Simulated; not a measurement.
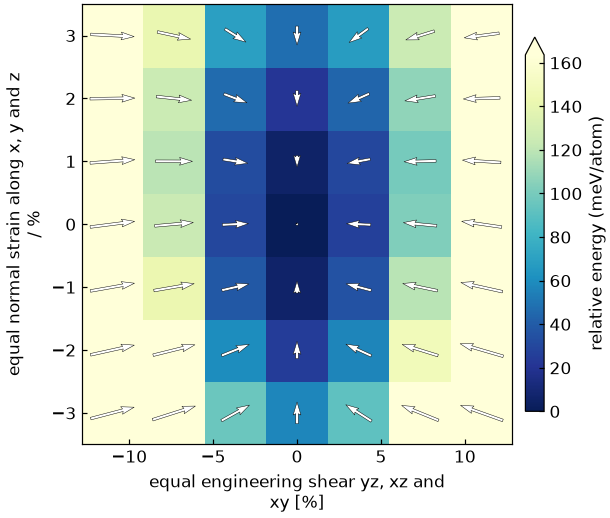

Energy landscape of Al₃GaN₄ (P-43m, No. 215; 8 atoms in the cell). The energy is mapped over two homogeneous strains (x, y and z along the cube axes). First axis: equal engineering shear yz, xz and xy. Second axis: equal normal strain along x, y and z. Nothing is relaxed (fractional coordinates fixed). The grid has 7 × 7 points. Points are written as (first, second). All energies are given in meV/atom relative to the lowest grid point. The calculation used DFT PBE, scalar-relativistic, plane waves, PAW. Settings: cutoff 520 eV, k-mesh 6×6×6, gaussian smearing 0.05 eV, no spin polarisation.

Drawn: one coloured cell a grid point, arrows along the force (downhill), their lengths compressed, one colour for all values above the top of the scale. 

What does the map say about the system?

Answer. The lowest grid point is at (0.0 %, 0 %). No other kind of well shows on this grid. The highest grid point, (−11.0 %, −3 %), lies 450 meV/atom above the lowest. Round the minimum the two coordinates are nearly uncoupled. The gap on the k-mesh is 3.3 eV at the lowest point and runs from 1.8 to 3.5 eV over the map.

Grid values (meV/atom):

```
second ↓, first →  −11.0  −7.3  −3.7  0.0  3.7  7.3  11.0
                3    274   141    70   47   68  125   217
                2    271   125    46   22   44  107   208
                1    279   119    32    6   30   99   210
                0    300   125    29    0   27  103   224
               −1    335   142    38    6   35  118   251
               −2    384   174    60   25   57  147   292
               −3    450   220    95   57   92  191   349
```

The whole map (49 points run) took 7.6 min on 2 threads of Intel(R) Xeon(R) Processor @ 2.50GHz (Skylake/Cascade Lake) (shared host).
